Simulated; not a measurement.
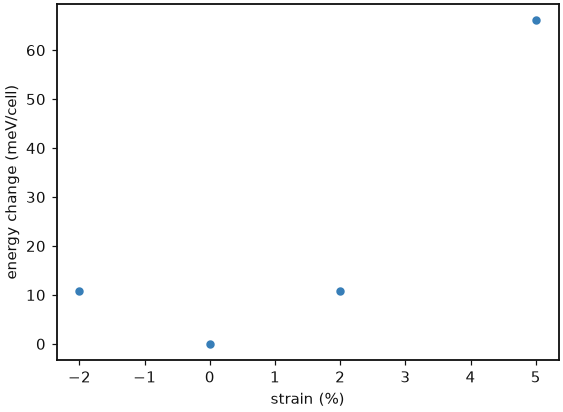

The plot gives the computed energy change against strain for PtSe₂ (a slab or sheet, periodic in two directions).

The given structure:
```xyz
3
Lattice="3.7069 0.0000 0.0000 -1.8534 3.2102 0.0000 0.0000 0.0000 31.1216" Properties=species:S:1:pos:R:3 pbc="T T T"
Se    1.8535    1.0701   14.2360
Pt    0.0000    0.0000   15.5608
Se    0.0000    2.1401   16.8856
```

Calculation: a free-standing sheet under strain in its plane, atoms relaxed at each strain, energy counts from the given unstrained cell, the sheet is isolated along c, plane waves with PAW datasets, Γ-centred k mesh. Level: PBE with D3(BJ), no spin polarisation.

wave cutoff 420 eV; k mesh 12×12×1; occupations Gaussian; smearing width 0.02 eV; boundary isolated; strain kind along y.

Does the undistorted structure sit at the bottom of the curve?

Yes: the energy rises on both sides of the starting structure, which is therefore a minimum along this path.

Keep in mind: xc potential rough in thin density.

The computed values:

| strain (%) | energy change (meV/cell) |
| --- | --- |
| −2 | 10.86 |
| 0 | 0.00 |
| 2 | 10.76 |
| 5 | 66.09 |

Wall times with 3 atoms in the input: PBE+D3(BJ) relaxation (3 runs), 58 to 67 s each on 2 threads of Arm Neoverse V2; PBE+D3(BJ) cell relaxation, 72 s on 2 threads of Arm Neoverse N1. The times give a sense of scale, and aren't a controlled comparison. The hosts were shared with other jobs. The program was a development build.
